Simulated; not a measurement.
InPt$_{3}$: several calculations on one system

Part 1: Relaxation

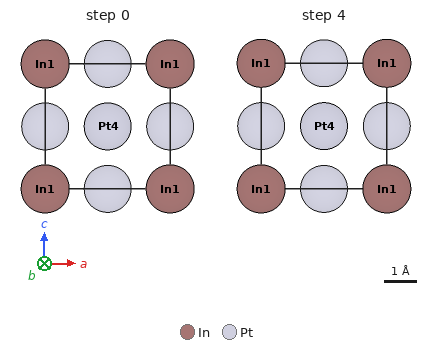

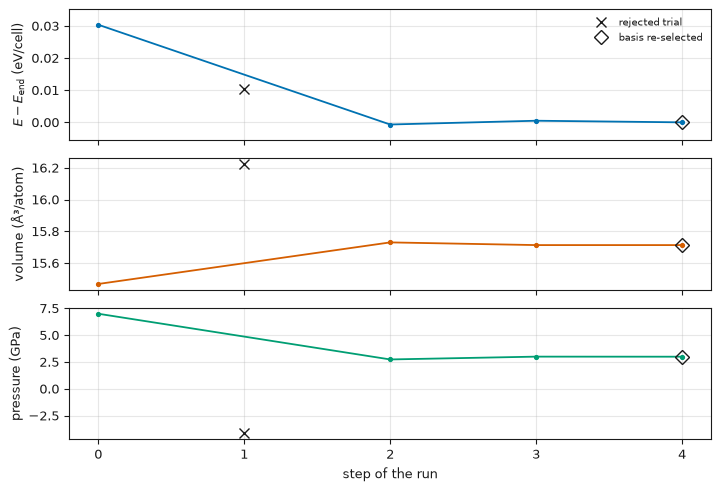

First and last geometry of a relaxation of a crystal of InPt3 (set up in Pm-3m), with the history of the run. Style: spheres-only. Shown: the cell of the calculation, along the b axis.

Case: relaxed at 3 GPa.

Level of theory: DFT PBEsol, scalar-relativistic, plane waves, PAW.

Input file:
```yaml
crystal:
  lattice:
    - [3.9551917345, 0.0, 0.0]
    - [0.0, 3.9551917345, 0.0]
    - [0.0, 0.0, 3.9551917345]
  atoms:
    - { symbol: In, position: [0.0, 0.0, 0.0] }
    - { symbol: Pt, position: [0.5, 0.5, 0.0] }
    - { symbol: Pt, position: [0.0, 0.5, 0.5] }
    - { symbol: Pt, position: [0.5, 0.0, 0.5] }
basis:
  ecutwfc: 420
kpoints:
  mp_grid: { grid: [10, 10, 10] }
hamiltonian:
  xc: pbesol
scf:
  occupations: { method: gaussian, width: 0.1 }
output:
  forces: true
  stress: true
  eigenvalues: true
relax:
  adjacent_minimum: "off"
  f_tol: 0.008
  max_steps: 50
  cell: { stress_tol: 0.08, p_target: 3.0 }
```

Command:
```bash
dft run input.yaml --threads 1 --pin off --max-ram 2560MiB --backend cpu --events-out ev --progress --plain --runs-dir out
```

Read the history and describe the run.

Answer. It converged. No atom moves by more than 0.005 Å relative to the cell. The drawn cell changes as follows: a = b = c 3.955 → 3.976 Å (+0.5 %); the volume changes by +1.6 %. Some distances before and after: Pt2–Pt3 2.797 → 2.811 Å, In1–Pt2 2.797 → 2.811 Å. The space group stays Pm-3m (No. 221). The energy falls by 30.4 meV per cell of the calculation in 2 accepted moves (4 points after the start). With the target pressure of 3 GPa, the enthalpy E + pV changes by −12.0 meV per cell of the calculation. All forces vanish by symmetry, so only the cell relaxes. Pressure: 7.00 GPa at the start and 2.99 GPa at the end. The line search rejected the trial step at point 1 of the run, counted from 0. At 1 point the geometry stayed and the basis and grid were re-selected for the new cell (energy shift of 0.5 meV per cell of the calculation at most each time). Cost: 36 s on 1 thread of Arm Neoverse V2, on a shared host, peak memory 0.4 GiB.

| step | E − E(0), meV/atom | pressure, GPa | volume, Å³/atom | note |
| --- | --- | --- | --- | --- |
| 0 | 0.00 | 7.00 | 15.468 |  |
| 1 | -4.98 | -4.16 | 16.223 | rejected |
| 2 | -7.76 | 2.74 | 15.730 |  |
| 3 | -7.47 | 3.00 | 15.713 |  |
| 4 | -7.59 | 2.99 | 15.713 | same geometry, new basis |

Part 2: Relaxation

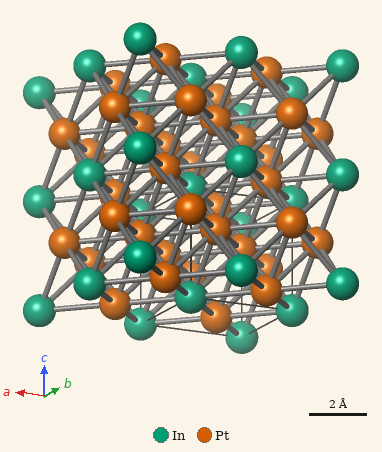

Crystalline InPt3 (set up in Pm-3m), before the relaxation. Style: ball-and-stick. Shown: the cell of the calculation, repeated 2 × 2 × 2 with one cell outlined, from a free direction.

Case: relaxed at -3 GPa.

Theory: DFT PBEsol, scalar-relativistic, plane waves, PAW.

Input file:
```yaml
crystal:
  lattice:
    - [4.0305263568, 0.0, 0.0]
    - [0.0, 4.0305263568, 0.0]
    - [0.0, 0.0, 4.0305263568]
  atoms:
    - { symbol: In, position: [0.0, 0.0, 0.0] }
    - { symbol: Pt, position: [0.5, 0.5, 0.0] }
    - { symbol: Pt, position: [0.0, 0.5, 0.5] }
    - { symbol: Pt, position: [0.5, 0.0, 0.5] }
basis:
  ecutwfc: 420
kpoints:
  mp_grid: { grid: [10, 10, 10] }
hamiltonian:
  xc: pbesol
scf:
  occupations: { method: gaussian, width: 0.1 }
output:
  forces: true
  stress: true
  eigenvalues: true
relax:
  adjacent_minimum: "off"
  f_tol: 0.008
  max_steps: 50
  cell: { stress_tol: 0.08, p_target: -3.0 }
```

Launched with:
```bash
dft run input.yaml --threads 1 --pin off --max-ram 2560MiB --backend cpu --events-out ev --progress --plain --runs-dir out
```

What does the optimiser find from here?

Answer. No atom moves by more than 0.005 Å relative to the cell. Cell: a = b = c 4.031 → 4.011 Å (−0.5 %). Volume −1.5 %. Among the contacts that change: In1–Pt2 2.850 → 2.836 Å, Pt2–Pt3 2.850 → 2.836 Å. The space group stays Pm-3m (No. 221). After 2 accepted moves (4 points after the start) the energy has fallen by 6.7 meV per atom. With the target pressure of -3 GPa, the enthalpy E + pV changes by −2.2 meV per atom. All forces vanish by symmetry, so only the cell relaxes. Pressure: −5.98 GPa at the start and −3.00 GPa at the end. The line search rejected the trial step at point 1 of the run, counted from 0. The SCF was repeated once at an unchanged geometry on a basis and grid sized afresh for the cell, which shifted the energy by 0.1 meV per atom at most.

Part 3: A change

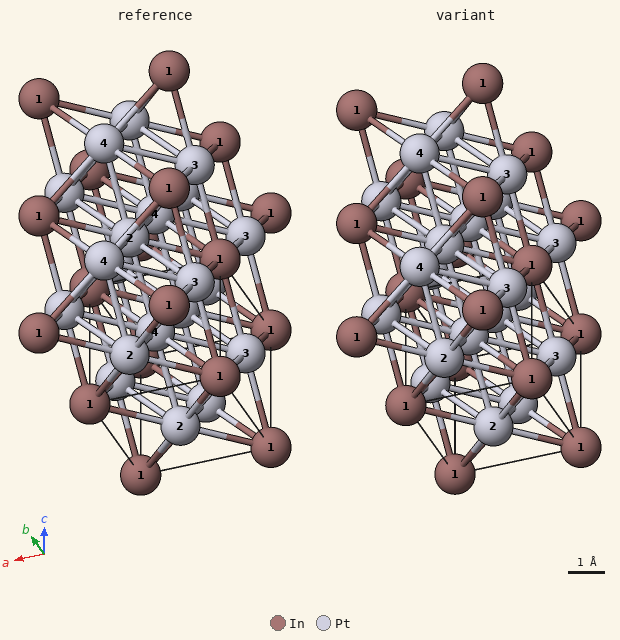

Left: a crystal of InPt3 (set up in Pm-3m). Right: the same structure after one change, at the same scale. Style: ball-and-stick. Shown: the cell of the calculation, repeated 1 × 2 × 2 with one cell outlined, from a free direction.

All numbers below come from DFT PBEsol, scalar-relativistic, plane waves, PAW. (plane-wave cutoff 420 eV; k-point mesh 10 × 10 × 10; occupations gaussian; smearing width 0.1 eV; no spin polarisation)

The crystal is put under a hydrostatic pressure of 30 GPa. Cell and atoms are relaxed at that pressure.

Question: What does the change do?

Answer: Energy change: +128 meV per atom. The pressure goes from 0.0 to 30.0 GPa. Cell: a = b = c 3.993 → 3.861 Å (−3.3 %). Volume −9.6 %. No atom moves by more than 0.005 Å relative to the cell. Near-neighbour distances before and after: In–Pt 2.823 → 2.730 Å, Pt–Pt 2.823 → 2.730 Å. The space group stays Pm-3m (No. 221).

Part 4: Series

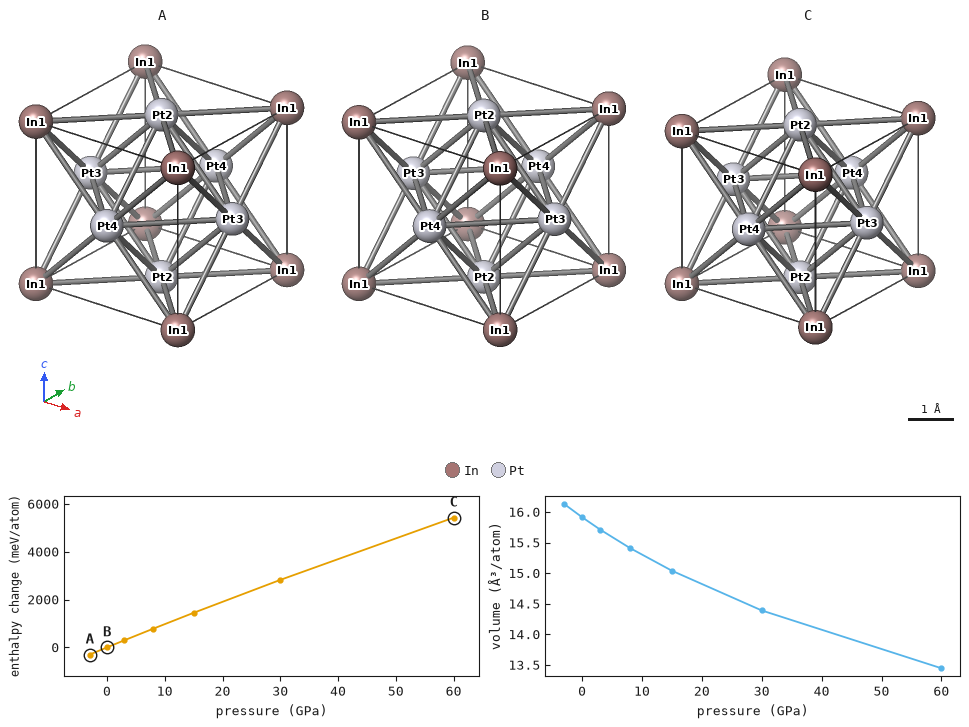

Members of a series of calculations on crystalline InPt3 (set up in Pm-3m), marked on the first curve. Style: ball-and-stick. Shown: the cell of the calculation, from a free direction.

Level of theory: DFT PBEsol, scalar-relativistic, plane waves, PAW. Set-up: plane-wave cutoff 420 eV; occupations gaussian; smearing width 0.1 eV; no spin polarisation. The k-mesh is chosen for each cell (10×10×10, 12×12×12).

### How does the crystal respond to pressure?

The structure is relaxed at several pressures. A (pressure −3.0 GPa): enthalpy change −300 meV/atom, volume 16.13 Å³ per atom. B (pressure 0.0 GPa): enthalpy change 0.0 meV/atom, volume 15.91 Å³ per atom. C (pressure 60.0 GPa): enthalpy change 5425 meV/atom, volume 13.45 Å³ per atom. The rest compares A with C. Cell: a = b = c 4.011 → 3.775 Å (−5.9 %). Volume −16.6 %. Among the bonded contacts that change: In–Pt 2.836 → 2.669 Å, Pt–Pt 2.836 → 2.669 Å.
